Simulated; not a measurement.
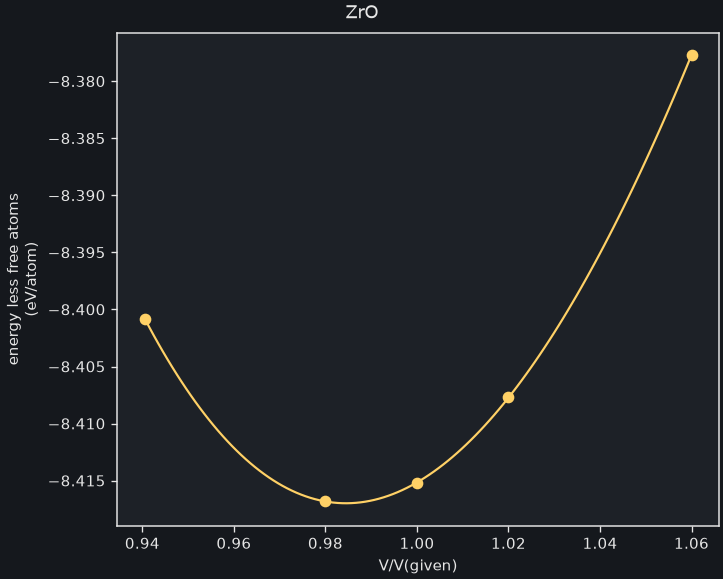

Plotted: energy less free atoms against V/V(given) for ZrO, space group Fm-3m (No. 225).

Starting cell:
```xyz
2
Lattice="0.0000 2.3100 2.3100 2.3100 0.0000 2.3100 2.3100 2.3100 0.0000" Properties=species:S:1:pos:R:3 pbc="T T T"
Zr    0.0000    0.0000    0.0000
O     2.3100    2.3100    2.3100
```

How it was computed, with an electronic-structure code: periodic Kohn-Sham DFT of a crystal at fixed atoms, scaled to the stated factor times the given cell; pressure positive in compression, energy less spherical unpolarised free atoms. Level: PBE.

| setting | value |
| --- | --- |
| method | all-electron LAPW |
| relativity | scalar |
| k mesh | 10×10×10 |
| occupations | Fermi–Dirac |
| smearing width | 0.02 eV |
| basis error target | 0.5 (meV/atom) |
| nucleus | Gaussian |

V(given) is 12.33 Å³/atom.

From this curve and the settings, what does the calculation give for the pressure at the same points?

The pressure falls from 9.6 GPa at V/V(given) 0.941 to −12.5 GPa at 1.060, and changes sign near 0.985.

```tsv
V/V(given)	pressure (GPa)
0.941	9.6
0.980	1.1
1.000	-3.0
1.020	-6.7
1.060	-12.5
```

Time and hardware: 5 timed runs behind this (inputs of 2 atoms) took 9.1 to 14 s of wall time each (median 10 s), on one thread (processor not recorded). The program was a development build.
